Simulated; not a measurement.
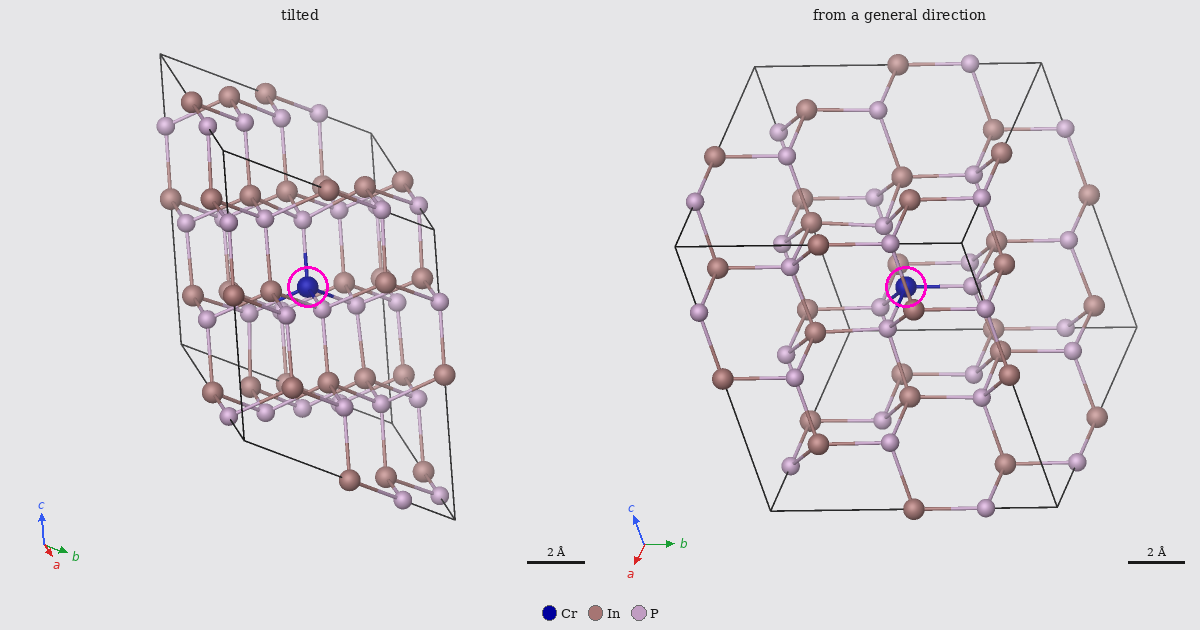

The image is a ball-and-stick drawing of a crystal, viewed slightly off an axis and from a general direction. The wireframe shows the supercell. The host is InP, in a cell of 32 sites, and the cell is neutral. A ring marks the defect's site.

Question: Describe the defect.

Answer: Chromium on an indium site (a substitutional impurity). It is bonded to four P in a tetrahedral arrangement at about 2.4 Å.

All computed values are from DFT PBE, scalar-relativistic, plane waves, PAW. Settings: plane waves up to 420 eV, a 2×2×2 k-point mesh, Gaussian smearing of 0.02 eV, collinear spins.

Question: Is there a net moment in the defective cell?

Answer: Yes, a net moment of 3.0 μB per cell in this solution.

The atoms were relaxed in the host's cell with DFT PBE, scalar-relativistic, plane waves, PAW.

Timing: the PBE relaxation behind this (32 atoms in its input) took 2.6 min of wall time on 4 threads of Arm Neoverse V2, with a peak memory of 3 GiB. The machine was shared, so the time is rough. The program was a development build.
